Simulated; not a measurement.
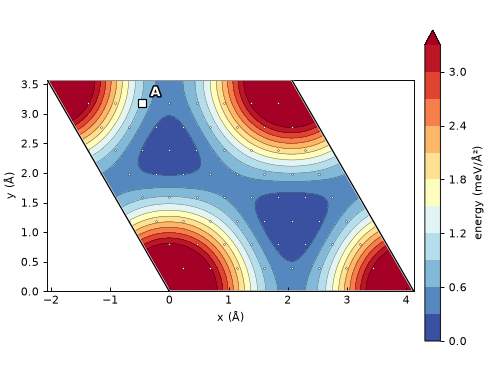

A bilayer of two MgI₂ sheets (1T type) (6 atoms in the cell). 
- The upper layer of a bilayer is slid over the lower one; relaxed at each slide: nothing; the origin of the map has I4 above I3; the distance between the facing planes is held at 3.83 Å.
- Places are given modulo a cell vector. The map is drawn in real space over the plane of the slide.
- Grid: 9 × 9 points; 19 points were computed and 62 follow by symmetry.
- All energies are given in meV/Å² relative to the lowest grid point.
- At a held distance the lowest stacking need not be the one that binds best once the distance relaxes.
- The calculation used DFT PBE+D3(BJ), scalar-relativistic, plane waves, PAW. Settings: cutoff 420 eV, k-mesh 9×9×1, gaussian smearing 0.05 eV, no spin polarisation.

Drawn: filled contours, dots at the grid points, the outline of one cell of the plane, one colour for all values above the top of the scale, the point A. Between grid points the surface is interpolated.

### Is A at rest? If not, where is it pushed?

A, at (3/9, 8/9) of the cell vectors, is not a stationary point. The computed force is 0.028 eV/Å in the plane, pointing right in the picture (components 0.027 and −0.009 eV/Å, for the cell of 14.78 Å², or 1.9 meV/Å² for each Å).

A run of the calculation behind this (6 atoms in its input) took 16 min of wall time on one thread of Intel Xeon Platinum 8375C (Ice Lake). Command: `dft run input.yaml --threads 1 --pin off --max-ram 3072MiB --backend cpu --events-out ev --progress --plain --runs-dir out`. The host was shared, so the time is rough. The program was a development build.
